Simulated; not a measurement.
Run report: SnSe$_{2}$, geometry relaxation (part 2 of 2)

The same run, continued: SnSe$_{2}$ (P4₂/mnm, 6 atoms in the cell); DFT r2SCAN, scalar-relativistic, plane waves, PAW, no spin polarisation; cutoff 500 eV, 6×6×10 k-mesh, Gaussian smearing of 0.01 eV. The structure was made by swapping elements on the sites of another compound; it need not be a known phase. It belongs to a series of runs on one base structure; here: O -> Se on all its sites, cell and atoms relaxed.

Geometry of the input (Å; fractional positions):
```
6.5048  0.0000  0.0000
0.0000  6.5048  0.0000
0.0000  0.0000  3.9584
Sn 0.5000  0.5000  0.5000
Sn 0.0000  0.0000  0.0000
Se 0.1924  0.8076  0.5000
Se 0.8076  0.1924  0.5000
Se 0.3076  0.3076  0.0000
Se 0.6924  0.6924  0.0000
```

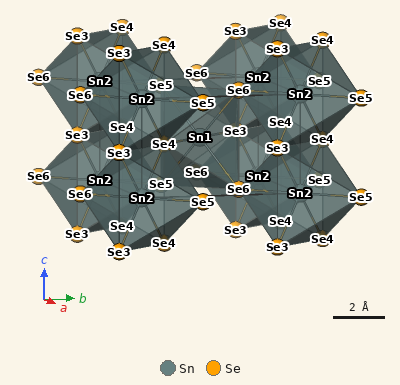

Fig. 1: The geometry at step 2 of the log (polyhedral view of the cell of the calculation, seen slightly off an axis; polyhedra are completed across the faces of the cell; atoms are numbered from 1 in the order of the input).

**Output, continued**
```
SCF iter   1: F=—  HF=-33991.085067 eV  |F-HF|=—  |Δ(HF+E_count)|=         —  Δρ=1.82e-4  dr2=5.66e-5  dr2_τ=6.24e-5  ethr=5.52e-8  ⟨swp⟩=3.6  Hψ=14227  notcnv=0
preconditioner: auto → LDOS  [insulator: Δε(μ)=0.042 eV  Ē_g=10.441 eV  σ=0.010 eV  W_gap=0.50  n_scr=38 (ndim 8)  ℏωp=16.3 eV  f_vac=0.110  D(μ)=2.51/eV (n_scr^D=10)  ε∞_Penn≈3.4  β→1.0]
SCF iter   2: F=—  HF=-33991.085178 eV  |F-HF|=—  |Δ(HF+E_count)|=   1.12e-4  Δρ=7.93e-5  dr2=2.11e-5  dr2_τ=2.80e-7  ethr=5.52e-8  ⟨swp⟩=2.4  Hψ=5557  notcnv=0
SCF iter   3: F=—  HF=-33991.085211 eV  |F-HF|=—  |Δ(HF+E_count)|=   3.27e-5  Δρ=2.18e-5  dr2=7.60e-7  dr2_τ=2.46e-8  ethr=2.30e-8  ⟨swp⟩=2.0  Hψ=4921  notcnv=0
SCF iter   4: F=—  HF=-33991.085211 eV  |F-HF|=—  |Δ(HF+E_count)|=   2.82e-8  Δρ=6.03e-6  dr2=8.09e-8  dr2_τ=2.06e-9  ethr=8.27e-10  ⟨swp⟩=2.0  Hψ=6121  notcnv=0
SCF iter   5: F=-33991.085211 eV  HF=-33991.085211 eV  |F-HF|=4.81e-9  |Δ(HF+E_count)|=   1.31e-8  Δρ=2.40e-6  dr2=1.16e-8  dr2_τ=3.94e-10  ethr=2.74e-11  ⟨swp⟩=6.0  Hψ=13811  notcnv=0
SCF 4 converged in 5 iterations: F = -33991.085211 eV  dr2 = 1.16e-8
relax step   4: F+E_penalty+E_count = -33991.08521102 eV  Δ(F+E_penalty+E_count) = -1.967e-4 eV  max|allowed force component| = 4.220e-3 eV/Å  Δτ_max = 0.0014 Å  P = +0.005 GPa  Ω = 166.974 Å³  energy of the carried Pulay correction = +1.966e-5 eV  (5 SCF iters, dr2 threshold 2.52e-8 eV, accepted)
Initial wavefunctions: pseudopotential atomic-orbital guess (no wavefunctions were taken with the density)
iter 1 solved again at ethr=2.33e-7 eV; its pass at ethr=3.10e-3 eV (dr2=2.14e-4 eV) is discarded
SCF iter   1: F=—  HF=-33991.085152 eV  |F-HF|=—  |Δ(HF+E_count)|=         —  Δρ=1.36e-5  dr2=1.70e-8  dr2_τ=2.10e-9  ethr=2.33e-7  ⟨swp⟩=4.0  Hψ=21876  notcnv=0
eigensolver tolerance schedule: the retry pair's looser diagonalisation over-reported the residual by 12600.78 of it (diagonalisation noise at 17.64 of the residual, at the tolerance the schedule requests for it); recorded, not acted on — ethr = c·dr2/N_el stays at c = 1.0e-1
preconditioner: auto → LDOS  [insulator: Δε(μ)=0.043 eV  Ē_g=10.441 eV  σ=0.010 eV  W_gap=0.50  n_scr=38 (ndim 8)  ℏωp=16.3 eV  f_vac=0.110  D(μ)=2.51/eV (n_scr^D=10)  ε∞_Penn≈3.4  β→1.0]
SCF iter   2: F=—  HF=-33991.085191 eV  |F-HF|=—  |Δ(HF+E_count)|=   3.90e-5  Δρ=1.66e-6  dr2=9.44e-9  dr2_τ=1.47e-10  ethr=1.85e-11  ⟨swp⟩=3.1  Hψ=7044  notcnv=0
SCF iter   3: F=—  HF=-33991.085191 eV  |F-HF|=—  |Δ(HF+E_count)|=   4.37e-9  Δρ=9.82e-7  dr2=2.55e-10  dr2_τ=5.83e-10  ethr=1.03e-11  ⟨swp⟩=2.6  Hψ=5886  notcnv=0
SCF iter   4: F=-33991.085191 eV  HF=-33991.085191 eV  |F-HF|=7.28e-12  |Δ(HF+E_count)|=  1.82e-10  Δρ=1.43e-7  dr2=2.00e-11  dr2_τ=7.44e-12  ethr=1.00e-12  ⟨swp⟩=4.7  Hψ=10248  notcnv=0
SCF 5 converged in 4 iterations: F = -33991.085191 eV  dr2 = 2.00e-11
relax step   5: F+E_penalty+E_count = -33991.08519128 eV  Δ(F+E_penalty+E_count) = +1.973e-5 eV  max|allowed force component| = 4.223e-3 eV/Å  Δτ_max = 0.0000 Å  P = +0.005 GPa  Ω = 166.974 Å³  stress off target by 5.65e-2 GPa  SCF on the basis re-selected at this cell (its energy is not comparable with the rows above)  (4 SCF iters)
basis re-selected at this cell: Δ(F+E_penalty+E_count) = +1.973e-5 eV, ΔP = -0.000 GPa vs the last step (what re-selecting the basis moved, of the pressure what is left beyond the Pulay correction that the steps carried, after the strain that the cell walked since its last selection, with what the two solves' SCF thresholds leave and, on support functions, any second-order correction that the steps lacked; it is no measure of the basis error at this ecutwfc). This SCF's stress stands 5.65e-2 GPa from its target on what of the cell is left free (relax.cell.stress_tol is 1.00e-1 GPa) and its largest allowed force component is 4.22e-3 eV/Å (relax.f_tol is 1.00e-2 eV/Å): within both
SCF converged after 4 iterations
Free energy (F): -33991.085191 eV
Harris-Foulkes:  -33991.085191 eV  (|F-HF|=7.28e-12)
Internal energy: -33991.085066 eV  (E = F + TS)
E sigma→0 (E₀):  -33991.085128 eV
Entropy (-TS):   -0.000126 eV (-0.021 meV/atom)
Fermi energy:    7.170847 eV
--- Per-component energies (eV) ---
  E_band       = -1893.672657
  E_kinetic    = 847.200083
  E_local      = -12460.670101  (includes V_loc(G=0)·N_el)
  E_nonlocal   = -2444.744904
  E_hartree    = 6336.047496
  E_xc         = -1138.442759
  E_vxc        = -626.370345  (∫ρ·V_xc dr)
  E_paw        = -16028.022421  (= ΣΔE_a)
  E_vpaw       = 85.397042  (= ΣTr[D̂ρ^β])
  E_aug_tail   = -0.000841  (compensation charges beyond the density's cutoff)
  E_vtau       = 33.421378  (kinetic-family band-sum trace: ∫τ·v_τ [+ j·A + Jᵃ·Aᵃ] dr)
  E_ewald      = -9096.863176
  E_core_change = -5.588441  (= ΣΔE_core)
  E_smearing   = -0.000126  (= −TS)
  E_closure    = 0.000000  (closes the sum)
  Σ components = -33991.085191   (vs F -33991.085191, Δ=0.00e0)
--- Forces (eV/Å), atoms counted from 1 ---
  atom   1  Sn     0.00000000     0.00000000     0.00000000
  atom   2  Sn    -0.00000000    -0.00000000     0.00000000
  atom   3  Se    -0.00422341     0.00422341     0.00000000
  atom   4  Se     0.00422341    -0.00422341     0.00000000
  atom   5  Se     0.00422341     0.00422341     0.00000000
  atom   6  Se    -0.00422341    -0.00422341     0.00000000
  max |Σ_I F_I| component: 1.73e-17 eV/Å
--- Stress (GPa, compression-positive) ---
       -0.020402       0.000000       0.000000
        0.000000      -0.020402       0.000000
        0.000000       0.000000       0.056469
  P = ⅓ Tr σ = 0.0052 GPa (0.052 kbar)
--- Band table (eV; the first three rows and the last of 60) ---
  k-point 0: bands = ["-40.9195", "-40.9191", "-40.9191", "-40.9189", "-40.9161", "-40.9160", "-40.9152", "-40.9152", "-40.7625", "-40.7622", "-40.7622", "-40.7620", "-40.7578", "-40.7577", "-40.7577", "-40.7572", "-40.7125", "-40.7124", "-40.7121", "-40.7121", "-15.5561", "-15.5326", "-15.4673", "-15.4673", "-15.4450", "-15.4446", "-15.4446", "-15.4419", "-15.4262", "-15.4229", "-7.3603", "-5.7647", "-5.7647", "-5.6973", "-1.1701", "3.0103", "3.0103", "3.1068", "3.7296", "4.1942", "5.1398", "6.0039", "6.0999", "6.0999", "6.7350", "6.7350", "7.4626", "8.7935", "10.0584", "10.0584", "11.0687", "12.9635", "12.9635", "13.0363", "13.9887", "15.5060"]
  k-point 1: bands = ["-40.9195", "-40.9191", "-40.9191", "-40.9189", "-40.9161", "-40.9159", "-40.9152", "-40.9152", "-40.7625", "-40.7622", "-40.7622", "-40.7620", "-40.7578", "-40.7577", "-40.7577", "-40.7572", "-40.7124", "-40.7124", "-40.7121", "-40.7121", "-15.5526", "-15.5300", "-15.4719", "-15.4719", "-15.4456", "-15.4456", "-15.4447", "-15.4418", "-15.4239", "-15.4211", "-7.2935", "-5.7177", "-5.7177", "-5.6718", "-1.2124", "2.8523", "3.0819", "3.0819", "3.5084", "4.2637", "4.3876", "5.5530", "5.5530", "6.7886", "6.7886", "6.8603", "7.3847", "9.2078", "10.5622", "10.5622", "10.9365", "13.0344", "13.0344", "13.3913", "13.4348", "15.4457"]
  k-point 2: bands = ["-40.9195", "-40.9191", "-40.9191", "-40.9190", "-40.9160", "-40.9159", "-40.9151", "-40.9151", "-40.7624", "-40.7622", "-40.7622", "-40.7620", "-40.7578", "-40.7577", "-40.7577", "-40.7573", "-40.7124", "-40.7124", "-40.7120", "-40.7120", "-15.5435", "-15.5237", "-15.4838", "-15.4838", "-15.4482", "-15.4482", "-15.4441", "-15.4416", "-15.4178", "-15.4158", "-7.0979", "-5.6187", "-5.5900", "-5.5900", "-1.3242", "1.9588", "3.1264", "3.2726", "3.2726", "3.9284", "4.4690", "4.6282", "4.6282", "6.6852", "6.6852", "7.1497", "7.5503", "9.8340", "11.1364", "11.4383", "11.4383", "12.9913", "13.3711", "13.3711", "14.0695", "14.8401"]
  k-point 59: bands = ["-40.9194", "-40.9194", "-40.9190", "-40.9190", "-40.9157", "-40.9157", "-40.9150", "-40.9150", "-40.7623", "-40.7623", "-40.7623", "-40.7623", "-40.7577", "-40.7577", "-40.7575", "-40.7575", "-40.7123", "-40.7123", "-40.7120", "-40.7120", "-15.5162", "-15.5162", "-15.5148", "-15.5148", "-15.4549", "-15.4549", "-15.4416", "-15.4416", "-15.3991", "-15.3991", "-5.9570", "-5.9570", "-5.2617", "-5.2617", "-1.1490", "-1.1490", "2.4355", "2.4355", "3.8239", "3.8239", "4.4511", "4.4511", "6.1313", "6.1313", "6.4162", "6.4162", "7.6749", "7.6749", "11.9122", "11.9122", "12.1572", "12.1572", "14.2437", "14.2437", "14.4638", "14.4638"]
--- Relaxed structure (4 steps of the walk, 3 accepted, 1 SCFs on fresh bases) ---
  F+E_penalty+E_count = -33991.08519128 eV   max|allowed force component| = 4.223e-3 eV/Å   (the final SCF, on the basis selected at the relaxed cell)
  cell:  # Å, volume = 166.9736 Å³
    - [6.488202865366883, -1.1363607907332703e-34, 0.0]
    - [-2.2727215814665406e-34, 6.488202865366883, 0.0]
    - [0.0, 0.0, 3.9664230134575]
  atoms:
    - { symbol: Sn, position: [0.49999999999999994, 0.49999999999999994, 0.4999999999999999] }
    - { symbol: Sn, position: [-3.700965176765843e-36, -1.1111776927329219e-20, 0.0] }
    - { symbol: Se, position: [0.19307593881581211, 0.806924061184188, 0.4999999999999999] }
    - { symbol: Se, position: [0.806924061184188, 0.19307593881581211, 0.4999999999999999] }
    - { symbol: Se, position: [0.3069240611841879, 0.3069240611841879, 0.0] }
    - { symbol: Se, position: [0.693075938815812, 0.693075938815812, 0.0] }
```

**Trajectory as extended XYZ (Å, eV, eV/Å), 5 frames, from step=1 to step=5**
```
6
Lattice="6.5048 0.0000 0.0000 0.0000 6.5048 0.0000 0.0000 0.0000 3.9584" Properties=species:S:1:pos:R:3:forces:R:3 step=1 energy=-33991.08430 pressure_GPa=-0.01
Sn    3.2524    3.2524    1.9792    0.0000   0.0000   0.0000
Sn    0.0000    0.0000    0.0000    0.0000   0.0000   0.0000
Se    1.2515    5.2533    1.9792    0.0298  -0.0298   0.0000
Se    5.2533    1.2515    1.9792   -0.0298   0.0298   0.0000
Se    2.0009    2.0009    0.0000   -0.0298  -0.0298   0.0000
Se    4.5040    4.5040    0.0000    0.0298   0.0298   0.0000
6
Lattice="6.4951 0.0000 0.0000 0.0000 6.4951 0.0000 0.0000 0.0000 3.9556" Properties=species:S:1:pos:R:3:forces:R:3 step=2 energy=-33991.08407 pressure_GPa=0.02 accepted=F
Sn    3.2475    3.2475    1.9778    0.0000   0.0000   0.0000
Sn    0.0000    0.0000    0.0000    0.0000   0.0000   0.0000
Se    1.2576    5.2375    1.9778   -0.0420   0.0420   0.0000
Se    5.2375    1.2576    1.9778    0.0420  -0.0420   0.0000
Se    1.9900    1.9900    0.0000    0.0420   0.0420   0.0000
Se    4.5051    4.5051    0.0000   -0.0420  -0.0420   0.0000
6
Lattice="6.4960 0.0000 0.0000 0.0000 6.4960 0.0000 0.0000 0.0000 3.9615" Properties=species:S:1:pos:R:3:forces:R:3 step=3 energy=-33991.08501 pressure_GPa=-0.01
Sn    3.2480    3.2480    1.9807    0.0000   0.0000   0.0000
Sn    0.0000    0.0000    0.0000    0.0000   0.0000   0.0000
Se    1.2532    5.2428    1.9807    0.0016  -0.0016   0.0000
Se    5.2428    1.2532    1.9807   -0.0016   0.0016   0.0000
Se    1.9948    1.9948    0.0000   -0.0016  -0.0016   0.0000
Se    4.5012    4.5012    0.0000    0.0016   0.0016   0.0000
6
Lattice="6.4882 0.0000 0.0000 0.0000 6.4882 0.0000 0.0000 0.0000 3.9664" Properties=species:S:1:pos:R:3:forces:R:3 step=4 energy=-33991.08521 pressure_GPa=0.01
Sn    3.2441    3.2441    1.9832    0.0000   0.0000   0.0000
Sn    0.0000    0.0000    0.0000    0.0000   0.0000   0.0000
Se    1.2527    5.2355    1.9832   -0.0042   0.0042   0.0000
Se    5.2355    1.2527    1.9832    0.0042  -0.0042   0.0000
Se    1.9914    1.9914    0.0000    0.0042   0.0042   0.0000
Se    4.4968    4.4968    0.0000   -0.0042  -0.0042   0.0000
6
Lattice="6.4882 0.0000 0.0000 0.0000 6.4882 0.0000 0.0000 0.0000 3.9664" Properties=species:S:1:pos:R:3:forces:R:3 step=5 energy=-33991.08519 pressure_GPa=0.01
Sn    3.2441    3.2441    1.9832    0.0000   0.0000   0.0000
Sn    0.0000    0.0000    0.0000    0.0000   0.0000   0.0000
Se    1.2527    5.2355    1.9832   -0.0042   0.0042   0.0000
Se    5.2355    1.2527    1.9832    0.0042  -0.0042   0.0000
Se    1.9914    1.9914    0.0000    0.0042   0.0042   0.0000
Se    4.4968    4.4968    0.0000   -0.0042  -0.0042   0.0000
```

**Results in brief**

- outcome: converged
- space group (tolerance 0.01 Å): P4₂/mnm (136)
- electrons treated: 92
- free energy: −33991.0852 eV
- Fermi energy: 7.171 eV
- gap on the k-point mesh: none (metallic)
- pressure: 0.01 GPa
- final volume: 166.97 Å³
- largest force (length of the vector) at the end: 0.006 eV/Å
- final cell: a = 6.488 Å, b = 6.488 Å, c = 3.966 Å, α = 90.00°, β = 90.00°, γ = 90.00°
- hardware: 1 thread of AMD EPYC (Zen 3), 64 GiB of memory available, shared host
- wall time: 3.2 min
- peak memory: 1.1 GiB
